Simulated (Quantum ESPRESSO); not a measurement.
**Be2C: 7 runs along one coordinate**

System: Be2C (Fm-3m, 3 atoms in the cell).
Method: Kohn-Sham DFT of a periodic cell, PBE, SSSP 1.3 efficiency PBE, no spin polarisation (Quantum ESPRESSO 7.5).

The 7 runs differ only in the geometry, by an even scaling of the cell at fixed fractional positions. The structure derives from an entry of the Crystallography Open Database.

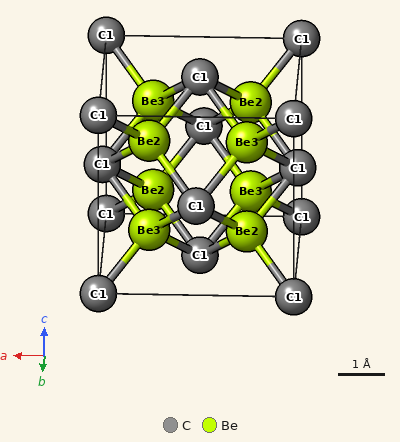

Figure 1. The structure of run 4 (ball-and-stick view of the cell 4 times as large as that of the calculation, set on its symmetry axes, seen at an oblique angle; atoms are numbered from 1 in the order of the input).

**Input of run 4**
```
&CONTROL
  calculation = 'scf'
  prefix = 'pwscf'
  outdir = './tmp'
  pseudo_dir = './pseudo'
  tprnfor = .true.
  tstress = .true.
  disk_io = 'nowf'
/
&SYSTEM
  ibrav = 0
  nat = 3
  ntyp = 2
  ecutwfc = 55
  ecutrho = 440
  nbnd = 12
  occupations = 'smearing'
  smearing = 'fd'
  degauss = 0.00367493
/
&ELECTRONS
  conv_thr = 6d-10
  electron_maxstep = 120
  mixing_beta = 0.5
/
ATOMIC_SPECIES
C     12.0110 C.pbe-n-kjpaw_psl.1.0.0.UPF
Be     9.0122 be_pbe_v1.4.uspp.F.UPF
CELL_PARAMETERS angstrom
   0.0000000000    2.1650000000    2.1650000000
   2.1650000000    0.0000000000    2.1650000000
   2.1650000000    2.1650000000    0.0000000000
ATOMIC_POSITIONS crystal
C      0.0000000000    0.0000000000    0.0000000000
Be     0.7500000000    0.7500000000    0.7500000000
Be     0.2500000000    0.2500000000    0.2500000000
K_POINTS automatic
11 11 11 0 0 0
```

Command:
```bash
OMP_NUM_THREADS=1 pw.x -in pw.in > pw.out
```

Run 3 differs from it as follows:
```diff
-   0.0000000000    2.1650000000    2.1650000000
-   2.1650000000    0.0000000000    2.1650000000
-   2.1650000000    2.1650000000    0.0000000000
+   0.0000000000    2.1504693608    2.1504693608
+   2.1504693608    0.0000000000    2.1504693608
+   2.1504693608    2.1504693608    0.0000000000
```

**Results, with one run withheld**

| run | volume per atom (Å³) | free energy per atom, from the lowest run given (meV) | pressure (GPa) | gap on the mesh (eV) |
| --- | --- | --- | --- | --- |
| 1 | 6.359 | 18.05 | 14.37 | 1.29 |
| 2 | 6.495 | 8.03 | 9.26 | 1.28 |
| 3 | 6.630 | ? | ? | ? |
| 4 | 6.765 | 0.00 | 0.33 | 1.26 |
| 5 | 6.901 | 1.31 | −3.56 | 1.25 |
| 6 | 7.036 | 5.77 | −7.12 | 1.24 |
| 7 | 7.171 | 13.10 | −10.37 | 1.23 |

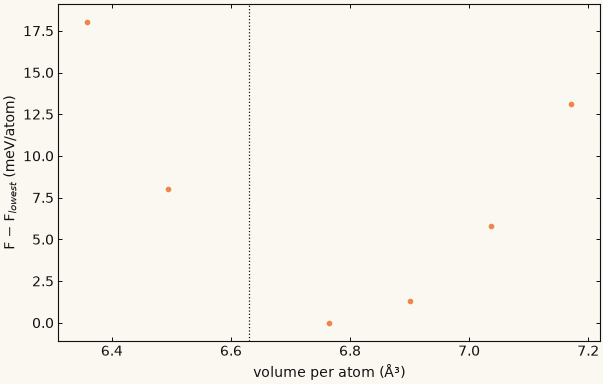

Figure 2. Free energy per atom of the runs given; the dotted line marks run 3.

Estimate the energy of run 3 from the others.

A cubic polynomial in V^(−2/3) (the Birch–Murnaghan form), fitted to the 6 runs given, misses them by at most 0.01 meV per atom. With x = V^(−2/3) − 0.27922 Å⁻², it reads F = −0.014192 + 16.691 x + 1.2346e+05 x² − 1.6091e+05 x³ (meV per atom). At run 3 it gives 2.15 meV per atom, and the run itself gives 2.13. The slope of the fit gives a pressure −dF/dV of 4.69 GPa there, and the run prints 4.59 GPa. The two needn't agree exactly: the fit is approximate, and the printed stress carries an error of its own. The fit has its minimum at 6.780 Å³ per atom, where V d²F/dV² gives 202 GPa: the bulk modulus at this level, since symmetry fixes the shape and the positions. The gap on the mesh goes, without turning, from 1.29 eV in run 1 to 1.23 eV in run 7; run 3 has 1.27 eV. These are gaps of this functional on this mesh, which can miss the band edges; they aren't the measured gap.

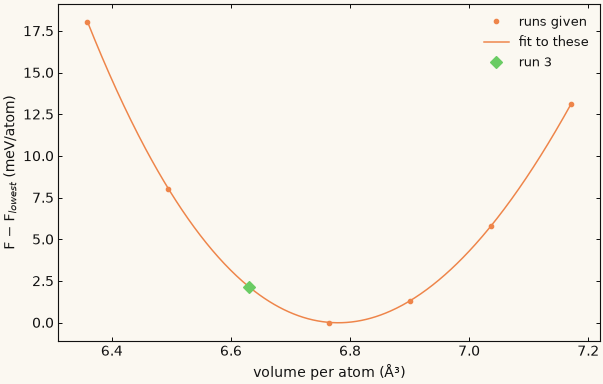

Figure 3. The fit and the withheld run.

**Some lines of the output (run 3)**
```
[...]
     unit-cell volume          =     134.2228 (a.u.)^3
     number of k points=    56  Fermi-Dirac smearing, width (Ry)=  0.0037
     total energy              =     -74.92589154 Ry
     total energy              =     -74.98568159 Ry
     total energy              =     -74.98756022 Ry
     total energy              =     -74.98760905 Ry
     total energy              =     -74.98762404 Ry
     total energy              =     -74.98762433 Ry
     total energy              =     -74.98762434 Ry
     the Fermi energy is    10.9194 ev
!    total energy              =     -74.98762434 Ry
     The total energy is F=E-TS. E is the sum of the following terms:
     Computing stress (Cartesian axis) and pressure
          total   stress  (Ry/bohr**3)                   (kbar)     P=       45.93
```

Timing: 7 timed runs behind this (PBE single point; inputs of 3 atoms) took 18 to 20 s of wall time each (median 18 s), on one thread of Arm Neoverse N1. The hosts were shared with other jobs.
